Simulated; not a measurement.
## Geometry relaxation of W4O8F (part 4 of 4)

Continued. System: W4O8F (slab, 13 atoms in the cell). Method: DFT PBE, scalar-relativistic, plane waves, PAW, no spin polarisation; cutoff 420 eV, 11×6×1 k-mesh, Gaussian smearing of 0.1 eV. The structure derives from an entry of the Crystallography Open Database. The input holds or restrains some coordinates. It belongs to a series of runs on one base structure; here: F put at a top O site.

Geometry of the input (Å; fractional positions):
```
2.7000  0.0000  0.0000
0.0000  4.9967  0.0000
0.0000  0.0000  28.6891
O  0.5000  0.2196  0.2963
W  0.0000  0.0000  0.3345
O  0.5000  0.7804  0.3728
O  0.0000  0.2804  0.3834
W  0.5000  0.5000  0.4216
O  0.0000  0.7196  0.4598
O  0.5000  0.2211  0.4722
W  0.0000  -0.0056  0.5081
O  0.5000  0.7690  0.5482
O  0.0000  0.2473  0.5644
W  0.5000  0.4956  0.5930
O  0.0000  0.5458  0.6411
F  0.0000  0.5458  0.6843
```

**Trajectory as extended XYZ, continued**
```
13
Lattice="2.7000 0.0000 0.0000 0.0000 4.9967 0.0000 0.0000 0.0000 28.6891" Properties=species:S:1:pos:R:3:forces:R:3 step=21 energy=-46885.20235
O     1.3500    1.0970    8.5000    0.0000  -2.4687   1.5844
W     0.0000    0.0000    9.5970    0.0000   4.3623  -0.9204
O     1.3500    3.8996   10.6941    0.0000  -0.9280   0.1888
O     0.0000    1.4013   10.9983    0.0000  -1.0211  -0.5061
W     1.3500    2.4983   12.0954    0.0000  -0.5262   0.4112
O     0.0000    3.5954   13.1924    0.0000  -0.4654   0.0285
O     1.3500    1.0396   13.5371    0.0000  -0.1133  -0.0851
W     0.0000   -0.0746   14.6690    0.0000  -0.0353   0.0118
O     1.3500    3.7651   15.8375    0.0000   0.0523   0.2714
O     0.0000    1.4028   15.9091    0.0000  -0.0694  -0.9740
W     1.3500    2.2735   17.1939    0.0000  -1.0946   0.4811
O     0.0000    2.7788   18.4653    0.0000   1.1621  -0.3186
F     0.0000    5.4551   17.9712    0.0000   1.1448  -0.1722
13
Lattice="2.7000 0.0000 0.0000 0.0000 4.9967 0.0000 0.0000 0.0000 28.6891" Properties=species:S:1:pos:R:3:forces:R:3 step=22 energy=-46885.66478
O     1.3500    1.0970    8.5000    0.0000  -2.4661   1.5850
W     0.0000    0.0000    9.5970    0.0000   4.3591  -0.8919
O     1.3500    3.8996   10.6941    0.0000  -0.9164   0.1833
O     0.0000    1.4013   10.9983    0.0000  -0.9899  -0.5524
W     1.3500    2.4983   12.0954    0.0000  -0.7687   0.4095
O     0.0000    3.5954   13.1924    0.0000  -0.6419  -0.0908
O     1.3500    1.0156   13.5225    0.0000  -0.1213  -0.1613
W     0.0000   -0.0991   14.6699    0.0000  -0.5553   0.2301
O     1.3500    3.7563   15.8893    0.0000   0.3433  -0.3925
O     0.0000    1.4133   15.8130    0.0000   0.2654  -0.1735
W     1.3500    2.1787   17.2138    0.0000   1.0693   0.8491
O     0.0000    2.9618   18.4053    0.0000   0.3230  -1.2520
F     0.0000    5.6489   17.9476    0.0000   0.1004   0.2567
13
Lattice="2.7000 0.0000 0.0000 0.0000 4.9967 0.0000 0.0000 0.0000 28.6891" Properties=species:S:1:pos:R:3:forces:R:3 step=23 energy=-46885.91703
O     1.3500    1.0970    8.5000    0.0000  -2.4653   1.5820
W     0.0000    0.0000    9.5970    0.0000   4.3574  -0.8685
O     1.3500    3.8996   10.6941    0.0000  -0.9032   0.1709
O     0.0000    1.4013   10.9983    0.0000  -0.9768  -0.5994
W     1.3500    2.4983   12.0954    0.0000  -0.8387   0.4351
O     0.0000    3.5954   13.1924    0.0000  -0.6999  -0.0452
O     1.3500    0.9925   13.4983    0.0000   0.0531  -0.0857
W     0.0000   -0.0995   14.6718    0.0000   0.2080  -0.0100
O     1.3500    3.7917   15.8491    0.0000   0.2841  -0.2002
O     0.0000    1.4486   15.7942    0.0000   0.0815  -0.0077
W     1.3500    2.2589   17.2063    0.0000  -0.0490  -0.5031
O     0.0000    3.1197   18.2912    0.0000   0.4713  -0.2119
F     0.0000    5.7413   17.9667    0.0000   0.4756   0.3412
13
Lattice="2.7000 0.0000 0.0000 0.0000 4.9967 0.0000 0.0000 0.0000 28.6891" Properties=species:S:1:pos:R:3:forces:R:3 step=24 energy=-46886.13252
O     1.3500    1.0970    8.5000    0.0000  -2.4692   1.5786
W     0.0000    0.0000    9.5970    0.0000   4.3641  -0.8635
O     1.3500    3.8996   10.6941    0.0000  -0.8520   0.1185
O     0.0000    1.4013   10.9983    0.0000  -0.9871  -0.6224
W     1.3500    2.4983   12.0954    0.0000  -0.5830   0.2032
O     0.0000    3.5954   13.1924    0.0000  -0.5701  -0.0244
O     1.3500    1.0102   13.4747    0.0000   0.0792  -0.1178
W     0.0000   -0.0583   14.6420    0.0000   0.0515  -0.2008
O     1.3500    3.8695   15.7943    0.0000  -0.0575  -0.1475
O     0.0000    1.4879   15.7669    0.0000   0.1645   0.2574
W     1.3500    2.3411   17.1479    0.0000   0.2566   0.2818
O     0.0000    3.2756   18.1800    0.0000   0.3589  -0.3855
F     0.0000    5.9112   18.0355    0.0000   0.2431  -0.0776
13
Lattice="2.7000 0.0000 0.0000 0.0000 4.9967 0.0000 0.0000 0.0000 28.6891" Properties=species:S:1:pos:R:3:forces:R:3 step=25 energy=-46886.27172
O     1.3500    1.0970    8.5000    0.0000  -2.4710   1.5761
W     0.0000    0.0000    9.5970    0.0000   4.3633  -0.8644
O     1.3500    3.8996   10.6941    0.0000  -0.8119   0.0710
O     0.0000    1.4013   10.9983    0.0000  -0.9977  -0.6241
W     1.3500    2.4983   12.0954    0.0000  -0.2914   0.0328
O     0.0000    3.5954   13.1924    0.0000  -0.4028  -0.0079
O     1.3500    1.0344   13.4645    0.0000  -0.0319  -0.0449
W     0.0000   -0.0252   14.6240    0.0000   0.0728  -0.1189
O     1.3500    3.8940   15.7449    0.0000  -0.0313  -0.1449
O     0.0000    1.5085   15.7862    0.0000  -0.0153   0.0815
W     1.3500    2.4212   17.1367    0.0000   0.4565  -0.0199
O     0.0000    3.4473   18.0774    0.0000   0.1086  -0.1731
F     0.0000    6.0678   18.0745    0.0000   0.0505   0.2367
13
Lattice="2.7000 0.0000 0.0000 0.0000 4.9967 0.0000 0.0000 0.0000 28.6891" Properties=species:S:1:pos:R:3:forces:R:3 step=26 energy=-46886.36392
O     1.3500    1.0970    8.5000    0.0000  -2.4750   1.5754
W     0.0000    0.0000    9.5970    0.0000   4.3622  -0.8726
O     1.3500    3.8996   10.6941    0.0000  -0.8078   0.0582
O     0.0000    1.4013   10.9983    0.0000  -1.0220  -0.5970
W     1.3500    2.4983   12.0954    0.0000  -0.0657  -0.0567
O     0.0000    3.5954   13.1924    0.0000  -0.3105  -0.0792
O     1.3500    1.0544   13.4739    0.0000  -0.0863  -0.0216
W     0.0000   -0.0088   14.6153    0.0000   0.1102  -0.0432
O     1.3500    3.8798   15.6874    0.0000  -0.0779  -0.0103
O     0.0000    1.4761   15.8482    0.0000  -0.0511   0.1186
W     1.3500    2.4880   17.1441    0.0000   0.3693  -0.0103
O     0.0000    3.5899   17.9974    0.0000   0.0413  -0.1728
F     0.0000    6.2270   18.1956    0.0000   0.0125   0.1102
13
Lattice="2.7000 0.0000 0.0000 0.0000 4.9967 0.0000 0.0000 0.0000 28.6891" Properties=species:S:1:pos:R:3:forces:R:3 step=27 energy=-46886.41007
O     1.3500    1.0970    8.5000    0.0000  -2.4784   1.5740
W     0.0000    0.0000    9.5970    0.0000   4.3624  -0.8756
O     1.3500    3.8996   10.6941    0.0000  -0.8118   0.0547
O     0.0000    1.4013   10.9983    0.0000  -1.0409  -0.5985
W     1.3500    2.4983   12.0954    0.0000   0.1482  -0.1186
O     0.0000    3.5954   13.1924    0.0000  -0.2777  -0.1533
O     1.3500    1.0563   13.4709    0.0000  -0.0091   0.1159
W     0.0000    0.0080   14.6105    0.0000   0.0824   0.0936
O     1.3500    3.8630   15.6358    0.0000  -0.1805   0.0029
O     0.0000    1.4277   15.9302    0.0000   0.0768  -0.0946
W     1.3500    2.5576   17.1482    0.0000   0.0705   0.1188
O     0.0000    3.7325   17.9004    0.0000  -0.1173  -0.0618
F     0.0000    6.3844   18.3115    0.0000   0.1734  -0.0586
13
Lattice="2.7000 0.0000 0.0000 0.0000 4.9967 0.0000 0.0000 0.0000 28.6891" Properties=species:S:1:pos:R:3:forces:R:3 step=28 energy=-46886.41662
O     1.3500    1.0970    8.5000    0.0000  -2.4784   1.5747
W     0.0000    0.0000    9.5970    0.0000   4.3570  -0.8800
O     1.3500    3.8996   10.6941    0.0000  -0.8309   0.0617
O     0.0000    1.4013   10.9983    0.0000  -1.0546  -0.5809
W     1.3500    2.4983   12.0954    0.0000   0.2057  -0.0248
O     0.0000    3.5954   13.1924    0.0000  -0.2182  -0.1564
O     1.3500    1.0618   13.4852    0.0000   0.0114  -0.0005
W     0.0000    0.0136   14.6180    0.0000   0.0075   0.0264
O     1.3500    3.8466   15.6216    0.0000  -0.0046  -0.0163
O     0.0000    1.4319   15.9384    0.0000  -0.0177  -0.0114
W     1.3500    2.5770   17.1505    0.0000   0.0346  -0.0260
O     0.0000    3.7665   17.8745    0.0000   0.0029   0.0142
F     0.0000    6.4389   18.3303    0.0000  -0.0154   0.0184
13
Lattice="2.7000 0.0000 0.0000 0.0000 4.9967 0.0000 0.0000 0.0000 28.6891" Properties=species:S:1:pos:R:3:forces:R:3 step=29 energy=-46886.41673
O     1.3500    1.0970    8.5000    0.0000  -2.4778   1.5749
W     0.0000    0.0000    9.5970    0.0000   4.3555  -0.8802
O     1.3500    3.8996   10.6941    0.0000  -0.8309   0.0600
O     0.0000    1.4013   10.9983    0.0000  -1.0546  -0.5794
W     1.3500    2.4983   12.0954    0.0000   0.2168  -0.0169
O     0.0000    3.5954   13.1924    0.0000  -0.2123  -0.1610
O     1.3500    1.0634   13.4862    0.0000  -0.0042   0.0065
W     0.0000    0.0145   14.6191    0.0000   0.0108  -0.0065
O     1.3500    3.8452   15.6196    0.0000  -0.0034   0.0059
O     0.0000    1.4299   15.9402    0.0000  -0.0027  -0.0028
W     1.3500    2.5800   17.1507    0.0000  -0.0051   0.0018
O     0.0000    3.7692   17.8752    0.0000   0.0069   0.0018
F     0.0000    6.4420   18.3330    0.0000   0.0009  -0.0042
```

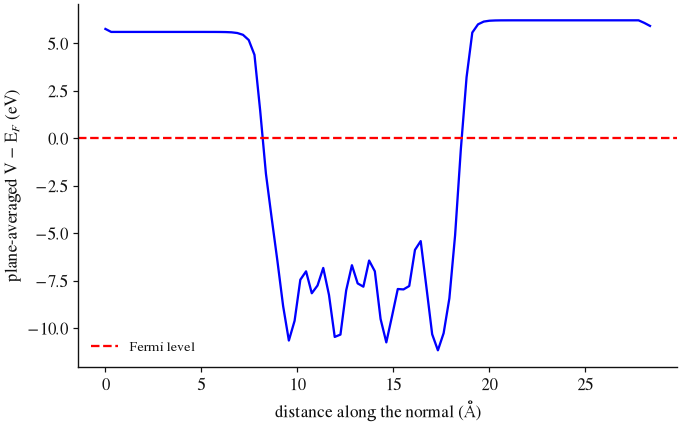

Figure 1. Plane average of the electrostatic potential energy of an electron across the cell, from the Fermi level. The vacuum level lies 6.22 eV above the Fermi level on the upper side and 5.61 eV on the lower.

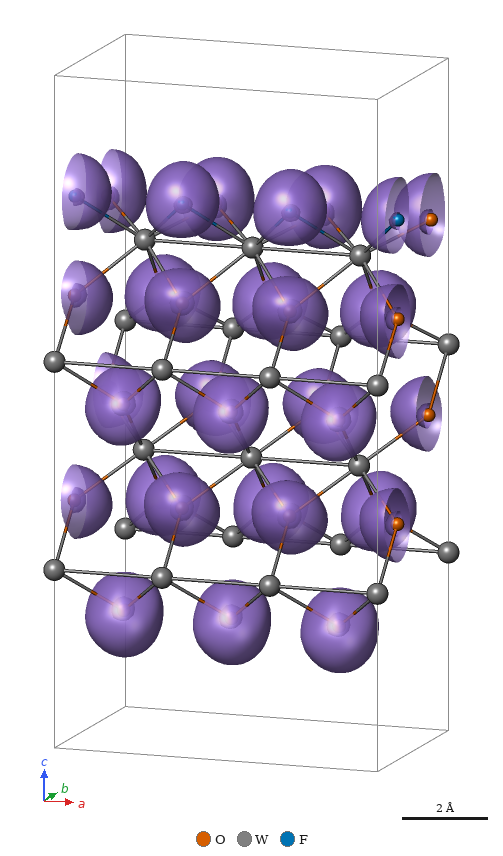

Figure 2. Isosurface of the ELF at 0.6 (purple), seen slightly off an axis. Core shells and regions of very low density are left out. Sticks mark near contacts. Profiles from the grid: W–O (1.94 Å): the ELF peaks at about 0.80 in the valence shell of O, 0.6 Å from its nucleus, and drops to about 0.20 between the two atoms; a polar contact without a shared pair, in a metal. W–F (2.12 Å): the ELF peaks at about 0.80 in the valence shell of F, 0.6 Å from its nucleus, and drops to about 0.15 between the two atoms (a polar contact without a shared pair, in a metal). The plotted fields are those of the smooth pseudo-waves, so they aren't physical inside the PAW spheres.

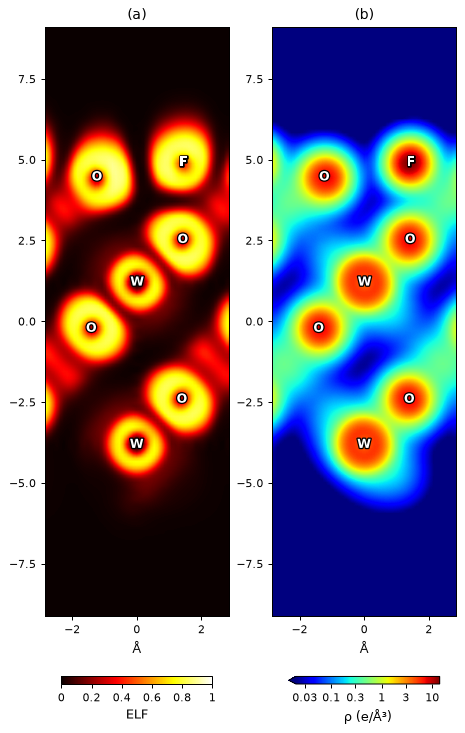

Figure 3. (a) electron localisation function; (b) valence electron density on the (100) plane of the calculation cell, a cut from vacuum to vacuum. W–O (1.94 Å): ρ is about 1 e/Å³ halfway; the ELF peaks at about 0.80 in the valence shell of O, 0.6 Å from its nucleus, and drops to about 0.20 between the two atoms; no shared pair; the contact is polar. W–O (1.98 Å): the density is about 0.92 e/Å³ at the midpoint; the ELF peaks at about 0.80 in the valence shell of O, 0.6 Å from its nucleus, and drops to about 0.25 between the two atoms (no shared pair; the contact is polar). The density dies away to nearly zero in the vacuum. The strong features right at W lie inside the PAW spheres (semicore, d or f shells) and say nothing about bonding.

**Results in brief**

```json
{"quantity": "outcome", "value": "converged under the restraints of the input"}
{"quantity": "electrons treated", "value": "111"}
{"quantity": "free energy", "value": "−46886.4167 eV"}
{"quantity": "work function, top face", "value": "6.22 eV"}
{"quantity": "work function, bottom face", "value": "5.61 eV"}
{"quantity": "Fermi energy", "value": "1.279 eV"}
{"quantity": "gap on the k-point mesh", "value": "none (metallic)"}
{"quantity": "final volume", "value": "387.04 Å³"}
{"quantity": "work function (upper face)", "value": "6.22 eV"}
{"quantity": "largest force (length of the vector) at the end, held atoms and coordinates included", "value": "4.444 eV/Å"}
{"quantity": "wall time", "value": "17 min (CPU time 34 min)"}
{"quantity": "peak memory", "value": "1.1 GiB"}
```

**Notes**

The program warns: the exchange-correlation potential is rough where the density is thin. Spin–orbit coupling is left out, which matters for W. The cell holds an odd number of electrons but the run has no spin polarisation.

Hardware used: 2 threads of Intel Xeon Platinum 8259CL (Skylake/Cascade Lake). The host was shared, and the program was a development build.
